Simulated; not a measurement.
This input was run:

```yaml
crystal:
  lattice:
    - [0.0, 3.0315, 3.0315]
    - [3.0315, 0.0, 3.0315]
    - [3.0315, 3.0315, 0.0]
  atoms:
    - { symbol: I, position: [0.0, 0.0, 0.0] }
    - { symbol: Cu, position: [0.75, 0.75, 0.75] }
kpoints:
  mp_grid: { grid: [8, 8, 8] }
  band_path:
    path:
      - [0.0, 0.0, 0.0]
      - [0.5, 0.0, 0.5]
      - [0.5, 0.25, 0.75]
      - [0.375, 0.375, 0.75]
      - [0.0, 0.0, 0.0]
      - [0.5, 0.5, 0.5]
      - [0.625, 0.25, 0.625]
      - [0.5, 0.25, 0.75]
    npoints: 8
scf:
  occupations: { method: fermi_dirac, width: 0.05 }
hamiltonian:
  xc: blyp
  pseudopotentials: { kind: all_electron, lapw: { basis_error: 0.001 } }
output:
  forces: true
  stress: true
  eigenvalues: true
```

System: zincblende CuI, space group F-43m (No. 216), 2 atoms in the primitive cell.

BLYP, all-electron LAPW, no spin polarisation, no spin-orbit coupling, 8×8×8 k mesh, Fermi-Dirac smearing of 0.05 eV.

What will the band structure and density of states look like? The path is Γ–X–W–K–Γ–L–U–W.

The bands leave a gap. The gap along this path is 1.16 eV and direct: both edges lie at Γ. Three bands meet at the valence-band top at Γ: it is triply degenerate (spin aside). The top valence band spans 1.5 eV and the lowest conduction band 3.3 eV. The direct gaps are 5.74 eV at W, 2.90 eV at L and 1.16 eV at Γ.

Spin-orbit coupling is left out, which matters for I. LDA, GGA and most meta-GGA functionals understate gaps. The cell is at 4 GPa in this functional.

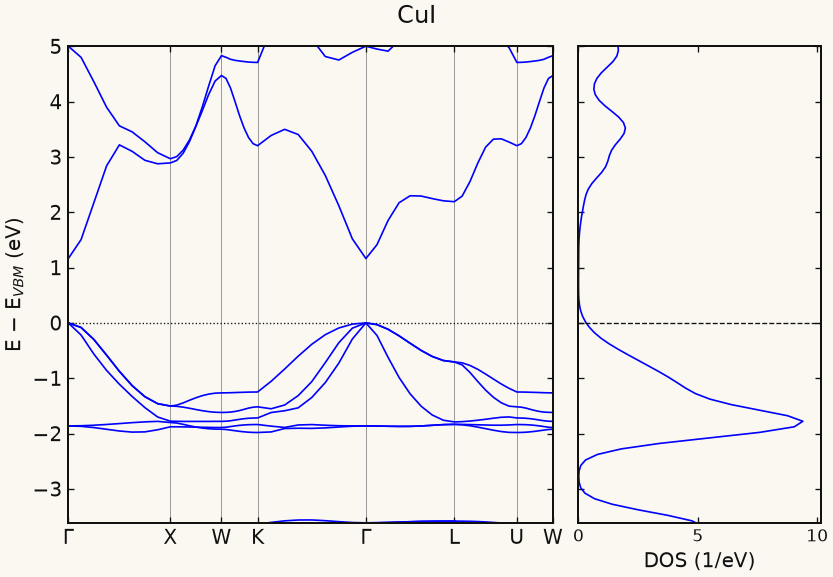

Band structure and density of states. Energies are counted from the top of the valence band. The path runs straight from each named point to the next. The DOS curve is built from the levels of the k mesh with Gaussians 0.55 eV wide, which also blur the band edges; ripples of that width can come from the mesh.

Timing: a run of the BLYP band structure behind this (2 atoms in its input) took 19 s of wall time on one thread of Arm Neoverse V2, with a peak memory of 0.31 GiB. The command was `dft run input.yaml --threads 1 --pin off --max-ram 3072MiB --backend cpu --events-out ev --progress --plain --runs-dir out`. The host was shared, so the time is rough. The program was a development build.
